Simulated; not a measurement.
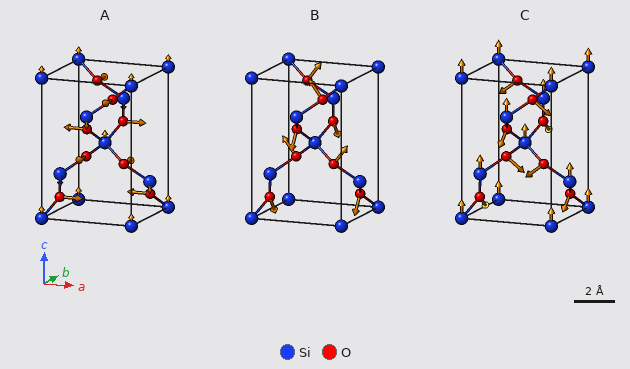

Modes of solid SiO2, space group I-42d (No. 122), at the zone centre. Displacements are drawn as orange arrows; their common scale and sign are arbitrary. The picture is a ball-and-stick view of the conventional cell (2 times the calculation's cell), seen slightly off an axis. Lengths and directions refer to the drawn axes.

Computed with DFT LDA, scalar-relativistic, plane waves, PAW.

Frequencies are those without the non-analytic (LO–TO) term.

> Which are infrared-active and which Raman-active?

A is B₁, Raman-active by symmetry (415 cm⁻¹). B is A₂, silent by symmetry (neither infrared- nor Raman-active) (358 cm⁻¹). C is B₂, infrared- and Raman-active by symmetry (426 cm⁻¹).

Cost: a run of the LDA phonon calculation behind this needed 3.8 min of wall time on 2 threads of Intel Xeon Platinum 8259CL (Skylake/Cascade Lake), with a peak memory of 2.1 GiB. The host was shared with other jobs. The program was a development build.
